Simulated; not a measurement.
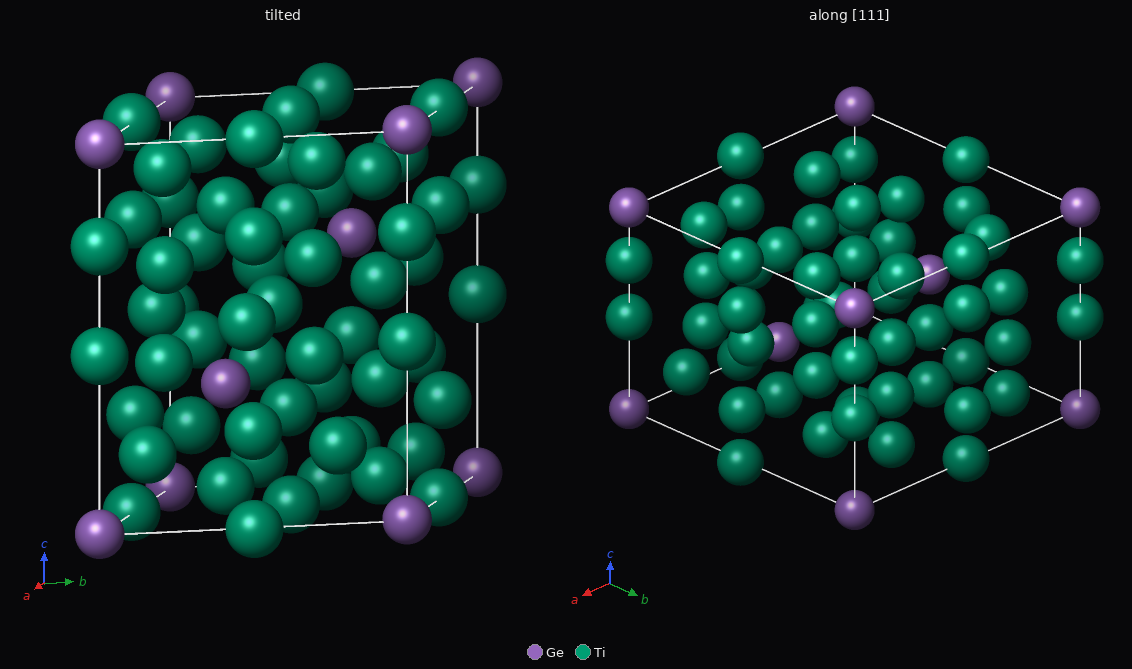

Structure drawing (spheres-only), viewed slightly off an axis and along [111]. Atoms at the boundary of the conventional unit cell (the box) are drawn once for each face, edge or corner they touch.

Caption:

Its composition is Ti14Ge. It takes space group R3m (No. 160) on a rhombohedral (trigonal R) lattice. In the cell are 42 Ti, 3 Ge, which makes 3 formula units.

The model was built from a measured structure from the Crystallography Open Database, repeated into a supercell with a point defect put in. Earlier steps of the study may have refined or changed the cell and positions. It went into a calculation with the program.

Cost: a run of the PBE path search behind this took 14 min (wall time) on 4 threads of Intel Xeon Platinum 8488C (Sapphire Rapids). Shared host; development build.
